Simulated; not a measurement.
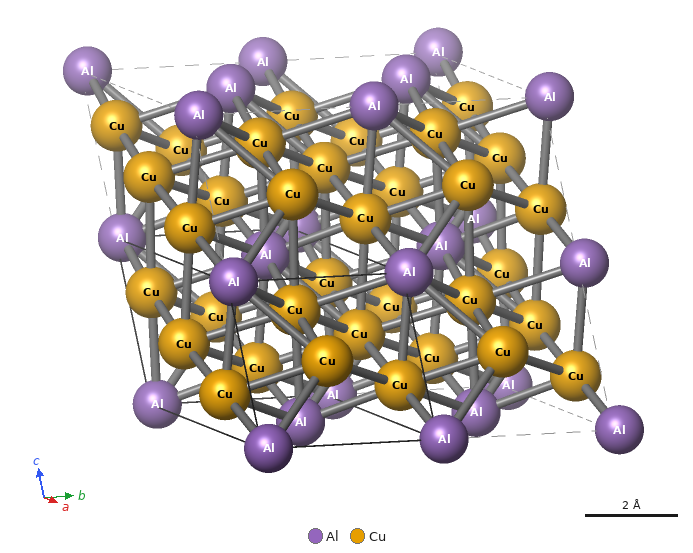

The crystal in a ball-and-stick representation, seen slightly off an axis. The picture spans 1×2×2 cells, one conventional unit cell being drawn with solid lines. Cell: a = 7.056 Å, b = 4.067 Å, c = 4.024 Å, α = 90.00°, β = 123.36°, γ = 90.00°.

State composition, symmetry and coordination.

Chemical formula AlCu3. The symmetry is that of C2 (No. 5), on a base-centred monoclinic lattice. Content of the cell: 2 Al, 6 Cu (Z = 2). With all contacts inside bonding distance counted, the coordination numbers are Al 10 and Cu 8 to 10 (mean 8.7). Not all metal-metal contacts are counted.

Origin of the cell: a structure listed in the Materials Project. The cell was then strained or its atoms displaced on purpose. A calculation with the program used it as input.

At this level of theory the cell isn't at rest (compressed, at 8 GPa and force components up to 0.9 eV/Å), so its distances can differ from those at equilibrium, the more so the softer the solid.

The PBE single point behind this (4 atoms in its input) needed 41 s of wall time on one thread (processor not recorded). The program was a development build.
